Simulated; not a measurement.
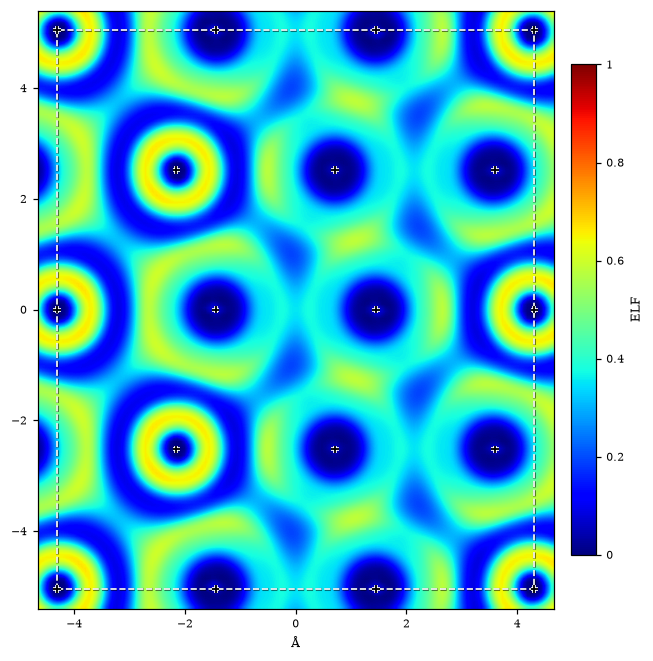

The electron localisation function on a plane through atoms (crosses mark nuclei in the plane).

All numbers below come from DFT r2SCAN, scalar-relativistic, plane waves, PAW.

Candidates:
A. Ge₂Pt₃, a = 3.49 Å, b = 12.21 Å, c = 7.60 Å, α = 90.00°, β = 90.00°, γ = 89.94°. Space group Cmcm; a structure from a database of computed crystals, not necessarily the ambient phase.
B. TiGe₂, a = 5.03 Å, b = 8.62 Å, c = 8.75 Å, α = 90.00°, β = 90.00°, γ = 90.00°. Space group Fddd; computed without spin polarisation.

Which candidate gave the map?

Answer. Candidate B: TiGe₂ on the (101) plane of the conventional cell, which holds Ti and Ge. Ti–Ge (2.62 Å): the ELF is about 0.40 at the midpoint. Ge–Ge (2.63 Å): the ELF reaches about 0.60 near the midpoint.

Of two timed runs behind this (inputs of 6 to 10 atoms), the shorter needed 3.1 min of wall time and the longer 11 min, on 1 to 2 threads of Arm Neoverse V1 or Intel Xeon Platinum 8375C (Ice Lake). The hosts were shared, and the program was a development build.
